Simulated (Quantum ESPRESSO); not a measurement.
# Ir: fields calculation (part 3 of 3)

Ir (Fm-3m, 1 atom in the cell); Kohn-Sham DFT of a periodic cell, PBEsol, spin-orbit coupling, PseudoDojo 0.4 FR PBEsol stringent, no spin polarisation (Quantum ESPRESSO 7.5); cutoff 925.19 eV, 12×12×12 k-mesh, methfessel-paxton of 0.136 eV. The structure derives from an entry of the Crystallography Open Database.

Geometry of the input (Å; fractional positions):
```
0.0000  1.9156  1.9156
1.9156  0.0000  1.9156
1.9156  1.9156  0.0000
Ir 0.0000  0.0000  0.0000
```

The program's output, continued:
```
   -66.7356 -66.7356 -33.6296 -33.6296 -20.3247 -20.3247 -19.8332 -19.8332
    18.4665  18.4665  21.1190  21.1190  22.5742  22.5742  23.2718  23.2718
    26.7471  26.7471  29.4202  29.4202  32.9701  32.9701  40.5486  40.5486
    43.2393  43.2393  45.0478  45.0478  54.0090  54.0090

          k = 0.3536 0.1179 0.0000 (   895 PWs)   bands (ev):

   -66.7613 -66.7613 -33.5575 -33.5575 -20.0465 -20.0465 -19.7944 -19.7944
    18.0002  18.0002  20.1132  20.1132  22.0815  22.0815  24.0790  24.0790
    24.4209  24.4209  26.3169  26.3169  41.0087  41.0087  43.1021  43.1021
    44.6698  44.6698  45.4101  45.4101  50.7364  50.7364

          k = 0.4125 0.1768-0.0589 (   898 PWs)   bands (ev):

   -66.7472 -66.7472 -33.5965 -33.5965 -20.1679 -20.1679 -19.8496 -19.8496
    18.7864  18.7864  20.1385  20.1385  21.6271  21.6271  24.0721  24.0721
    25.4347  25.4347  27.4786  27.4786  38.4459  38.4459  42.0047  42.0047
    43.1840  43.1840  46.7868  46.7868  50.4133  50.4133

          k =-0.2357-0.4714 0.5893 (   894 PWs)   bands (ev):

   -66.7357 -66.7357 -33.6282 -33.6282 -20.2635 -20.2635 -19.8962 -19.8962
    19.0461  19.0461  20.6177  20.6177  21.5142  21.5142  23.7937  23.7937
    26.4883  26.4883  29.0163  29.0163  35.3383  35.3383  41.3517  41.3517
    42.2523  42.2523  46.2463  46.2463  51.4767  51.4767

          k =-0.1768-0.4125 0.5303 (   895 PWs)   bands (ev):

   -66.7299 -66.7299 -33.6440 -33.6440 -20.3098 -20.3098 -19.9212 -19.9212
    19.1558  19.1558  20.6036  20.6036  22.0719  22.0719  23.5449  23.5449
    26.7004  26.7004  30.9177  30.9177  32.8423  32.8423  40.9104  40.9104
    42.1928  42.1928  45.1241  45.1241  52.7463  52.7463

          k =-0.1179-0.3536 0.4714 (   896 PWs)   bands (ev):

   -66.7315 -66.7315 -33.6399 -33.6399 -20.2975 -20.2975 -19.9153 -19.9153
    19.2976  19.2976  20.6685  20.6685  21.9376  21.9376  23.4797  23.4797
    26.2086  26.2086  30.2620  30.2620  34.0871  34.0871  40.4607  40.4607
    42.4752  42.4752  45.7628  45.7628  51.6287  51.6287

          k =-0.0589-0.2946 0.4125 (   897 PWs)   bands (ev):

   -66.7399 -66.7399 -33.6169 -33.6169 -20.2325 -20.2325 -19.8772 -19.8772
    19.3446  19.3446  20.9372  20.9372  21.0714  21.0714  23.6424  23.6424
    25.2535  25.2535  28.9373  28.9373  36.7039  36.7039  40.7311  40.7311
    42.8420  42.8420  47.6629  47.6629  49.3442  49.3442

          k = 0.0000-0.2357 0.3536 (   894 PWs)   bands (ev):

   -66.7529 -66.7529 -33.5811 -33.5811 -20.1333 -20.1333 -19.8144 -19.8144
    18.7387  18.7387  20.4838  20.4838  21.5532  21.5532  23.8138  23.8138
    24.3042  24.3042  27.5906  27.5906  38.9457  38.9457  42.0001  42.0001
    43.7389  43.7389  46.4460  46.4460  50.7653  50.7653

          k = 0.4714 0.1179-0.0000 (   893 PWs)   bands (ev):

   -66.7400 -66.7400 -33.6158 -33.6158 -20.2067 -20.2067 -19.8979 -19.8979
    18.6674  18.6674  19.4146  19.4146  22.5364  22.5364  25.3447  25.3447
    25.5581  25.5581  27.4166  27.4166  38.7962  38.7962  40.8436  40.8436
    42.6492  42.6492  47.8189  47.8189  47.9878  47.9878

          k =-0.1768-0.5303 0.6482 (   895 PWs)   bands (ev):

   -66.7300 -66.7300 -33.6429 -33.6429 -20.2739 -20.2739 -19.9538 -19.9538
    18.9332  18.9332  19.5897  19.5897  22.3392  22.3392  25.0871  25.0871
    26.6061  26.6061  29.1323  29.1323  36.1483  36.1483  39.7093  39.7093
    41.5507  41.5507  47.4681  47.4681  50.2540  50.2540

          k =-0.1179-0.4714 0.5893 (   902 PWs)   bands (ev):

   -66.7243 -66.7243 -33.6585 -33.6585 -20.3040 -20.3040 -19.9965 -19.9965
    19.1662  19.1662  20.0603  20.0603  22.1090  22.1090  24.6020  24.6020
    26.8718  26.8718  31.5497  31.5497  33.4379  33.4379  39.2836  39.2836
    41.1446  41.1446  46.7263  46.7263  52.1172  52.1172

          k =-0.0589-0.4125 0.5303 (   902 PWs)   bands (ev):

   -66.7242 -66.7242 -33.6587 -33.6587 -20.2997 -20.2997 -20.0033 -20.0033
    19.5692  19.5692  20.4164  20.4164  21.7156  21.7156  24.2050  24.2050
    26.3951  26.3951  31.4091  31.4091  34.4203  34.4203  38.1381  38.1381
    42.2739  42.2739  46.2737  46.2737  51.6480  51.6480

          k =-0.0000-0.3536 0.4714 (   897 PWs)   bands (ev):

   -66.7300 -66.7300 -33.6435 -33.6435 -20.2738 -20.2738 -19.9595 -19.9595
    20.0148  20.0148  20.5941  20.5941  20.9915  20.9915  24.0489  24.0489
    25.6352  25.6352  30.1718  30.1718  36.5099  36.5099  38.0550  38.0550
    43.1085  43.1085  46.9130  46.9130  49.7848  49.7848

          k =-0.1179-0.5893 0.7071 (   897 PWs)   bands (ev):

   -66.7243 -66.7243 -33.6580 -33.6580 -20.3179 -20.3179 -19.9752 -19.9752
    18.4182  18.4182  18.9437  18.9437  24.0044  24.0044  26.2112  26.2112
    26.8929  26.8929  28.9438  28.9438  36.3998  36.3998  38.2966  38.2966
    40.1463  40.1463  47.8722  47.8722  49.9889  49.9889

          k =-0.0589-0.5303 0.6482 (   904 PWs)   bands (ev):

   -66.7201 -66.7201 -33.6694 -33.6694 -20.3283 -20.3283 -20.0190 -20.0190
    18.6647  18.6647  19.2682  19.2682  23.4594  23.4594  25.6226  25.6226
    27.2676  27.2676  31.1647  31.1647  34.4478  34.4478  37.7184  37.7184
    39.6492  39.6492  48.5817  48.5817  51.1829  51.1829

          k =-0.0000-0.4714 0.5893 (   902 PWs)   bands (ev):

   -66.7201 -66.7201 -33.6695 -33.6695 -20.3116 -20.3116 -20.0401 -20.0401
    19.0748  19.0748  19.9166  19.9166  22.5454  22.5454  24.8849  24.8849
    26.9225  26.9225  32.4721  32.4721  33.7686  33.7686  37.2270  37.2270
    40.6883  40.6883  47.7104  47.7104  52.3492  52.3492

          k =-0.7071 0.1179-0.0000 (   900 PWs)   bands (ev):

   -66.7186 -66.7186 -33.6734 -33.6734 -20.3574 -20.3574 -20.0038 -20.0038
    18.2391  18.2391  18.7790  18.7790  24.8780  24.8780  26.3106  26.3106
    27.5962  27.5962  30.0298  30.0298  35.3115  35.3115  37.0550  37.0550
    38.7789  38.7789  48.4041  48.4041  50.8198  50.8198

          k =-0.2357-0.4714 0.7071 (   899 PWs)   bands (ev):

   -66.7357 -66.7357 -33.6277 -33.6277 -20.2377 -20.2377 -19.9226 -19.9226
    19.5576  19.5576  20.0542  20.0542  21.1887  21.1887  24.7092  24.7092
    25.5093  25.5093  29.0306  29.0306  37.1754  37.1754  39.7391  39.7391
    42.5202  42.5202  48.2810  48.2810  48.8715  48.8715

          k =-0.1768-0.4125 0.6482 (   901 PWs)   bands (ev):

   -66.7273 -66.7273 -33.6504 -33.6504 -20.2834 -20.2834 -19.9813 -19.9813
    19.8076  19.8076  20.3157  20.3157  21.1351  21.1351  24.3850  24.3850
    26.3350  26.3350  30.6289  30.6289  35.1488  35.1488  38.8687  38.8687
    41.7288  41.7288  47.3721  47.3721  50.4627  50.4627

          k =-0.1179-0.3536 0.5893 (   890 PWs)   bands (ev):

   -66.7242 -66.7242 -33.6587 -33.6587 -20.2989 -20.2989 -20.0041 -20.0041
    19.9854  19.9854  20.0804  20.0804  21.5088  21.5088  24.1084  24.1084
    26.6561  26.6561  32.6003  32.6003  32.7702  32.7702  39.1615  39.1615
    41.1014  41.1014  46.8375  46.8375  51.5477  51.5477

          k =-0.1179-0.4714 0.7071 (   897 PWs)   bands (ev):

   -66.7232 -66.7232 -33.6612 -33.6612 -20.2966 -20.2966 -20.0170 -20.0170
    19.2474  19.2474  19.7284  19.7284  22.0794  22.0794  25.1590  25.1590
    26.8547  26.8547  30.8969  30.8969  35.5923  35.5923  37.4982  37.4982
    40.5307  40.5307  49.4090  49.4090  49.7945  49.7945

          k =-0.0589-0.4125 0.6482 (   900 PWs)   bands (ev):

   -66.7201 -66.7201 -33.6695 -33.6695 -20.2940 -20.2940 -20.0596 -20.0596
    19.4996  19.4996  20.2386  20.2386  21.6552  21.6552  24.4925  24.4925
    27.1881  27.1881  32.8453  32.8453  34.0719  34.0719  37.0361  37.0361
    39.9734  39.9734  49.0568  49.0568  51.1911  51.1911

          k = 0.0000-0.3536 0.5893 (   902 PWs)   bands (ev):

   -66.7216 -66.7216 -33.6655 -33.6655 -20.2879 -20.2879 -20.0479 -20.0479
    19.8134  19.8134  20.6607  20.6607  20.9780  20.9780  24.3215  24.3215
    26.8547  26.8547  31.9590  31.9590  35.5651  35.5651  36.4673  36.4673
    40.7515  40.7515  48.5699  48.5699  50.5911  50.5911

          k =-0.7071 0.2357 0.0000 (   896 PWs)   bands (ev):

   -66.7186 -66.7186 -33.6734 -33.6734 -20.3134 -20.3134 -20.0558 -20.0558
    19.0265  19.0265  19.6101  19.6101  22.7266  22.7266  25.0205  25.0205
    27.5396  27.5396  32.4978  32.4978  34.4702  34.4702  36.5041  36.5041
    39.2923  39.2923  50.3239  50.3239  51.3595  51.3595

          k =-0.7071 0.3536 0.0000 (   892 PWs)   bands (ev):

   -66.7186 -66.7186 -33.6734 -33.6734 -20.2827 -20.2827 -20.0904 -20.0904
    19.5722  19.5722  20.9212  20.9212  20.9648  20.9648  24.2104  24.2104
    27.5275  27.5275  34.1108  34.1108  34.1802  34.1802  35.6656  35.6656
    39.3842  39.3842  50.6593  50.6593  50.8598  50.8598

     the Fermi energy is    26.1545 ev

!    total energy              =    -230.66201135 Ry
     estimated scf accuracy    <          3.0E-12 Ry
     smearing contrib. (-TS)   =       0.00002018 Ry
     internal energy E=F+TS    =    -230.66203153 Ry

     The total energy is F=E-TS. E is the sum of the following terms:
     one-electron contribution =     -32.96229188 Ry
     hartree contribution      =      28.93710336 Ry
     xc contribution           =     -43.62026656 Ry
     ewald contribution        =    -183.01657644 Ry

     convergence has been achieved in   8 iterations

     Forces acting on atoms (cartesian axes, Ry/au):

     atom    1 type  1   force =     0.00000000    0.00000000    0.00000000

     Total force =     0.000000     Total SCF correction =     0.000000

     Computing stress (Cartesian axis) and pressure

          total   stress  (Ry/bohr**3)                   (kbar)     P=       -0.48
  -0.00000326  -0.00000000  -0.00000000           -0.48       -0.00       -0.00
  -0.00000000  -0.00000326  -0.00000000           -0.00       -0.48       -0.00
  -0.00000000  -0.00000000  -0.00000326           -0.00       -0.00       -0.48

=------------------------------------------------------------------------------=
   JOB DONE.
=------------------------------------------------------------------------------=
```

File pp_potential.out:
```
This program is part of the open-source Quantum ESPRESSO suite
     for quantum simulation of materials; please cite
         "P. Giannozzi et al., J. Phys.:Condens. Matter 21 395502 (2009);
         "P. Giannozzi et al., J. Phys.:Condens. Matter 29 465901 (2017);
         "P. Giannozzi et al., J. Chem. Phys. 152 154105 (2020);
          URL
     in publications or presentations arising from this work. More details at

     ./tmp/pwscf.save/

     IMPORTANT: XC functional enforced from input :
     Exchange-correlation= PBESOL
                           (   1   4  10   8   0   0   0)
     Any further DFT definition will be discarded
     Please, verify this is what you really want

     G-vector sticks info
     --------------------
     sticks:   dense  smooth     PW     G-vecs:    dense   smooth      PW
     Sum         499     499    163                 7239     7239    1363

     Using Slab Decomposition

     Calling punch_plot, plot_num =  11
     Writing data to file  potential.dat
     Reading data from file  potential.dat

     Writing data to be plotted to file potential.cube
     Plot Type: 3D                     Output format: Gaussian cube

=------------------------------------------------------------------------------=
   JOB DONE.
=------------------------------------------------------------------------------=
```

File pp_potential_ks.out:
```
This program is part of the open-source Quantum ESPRESSO suite
     for quantum simulation of materials; please cite
         "P. Giannozzi et al., J. Phys.:Condens. Matter 21 395502 (2009);
         "P. Giannozzi et al., J. Phys.:Condens. Matter 29 465901 (2017);
         "P. Giannozzi et al., J. Chem. Phys. 152 154105 (2020);
          URL
     in publications or presentations arising from this work. More details at

     ./tmp/pwscf.save/

     IMPORTANT: XC functional enforced from input :
     Exchange-correlation= PBESOL
                           (   1   4  10   8   0   0   0)
     Any further DFT definition will be discarded
     Please, verify this is what you really want

     G-vector sticks info
     --------------------
     sticks:   dense  smooth     PW     G-vecs:    dense   smooth      PW
     Sum         499     499    163                 7239     7239    1363

     Using Slab Decomposition

     Calling punch_plot, plot_num =   1
     Writing data to file  potential_ks.dat
     Reading data from file  potential_ks.dat

     Writing data to be plotted to file potential_ks.cube
     Plot Type: 3D                     Output format: Gaussian cube

=------------------------------------------------------------------------------=
   JOB DONE.
=------------------------------------------------------------------------------=
```

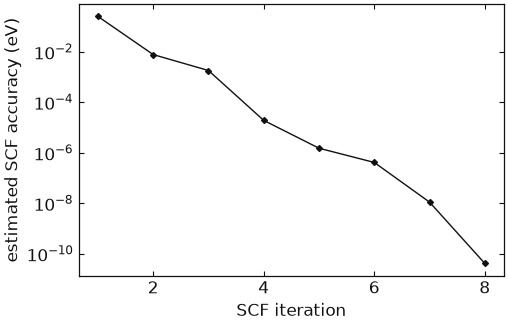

Figure 1. Convergence of the self-consistent field: estimated SCF accuracy against the iteration. The field takes 8 iterations in all.

Timing: the Quantum ESPRESSO run behind this took 81 s (wall time) on one thread of Arm Neoverse V1. The host was shared with other jobs, which can slow a run.
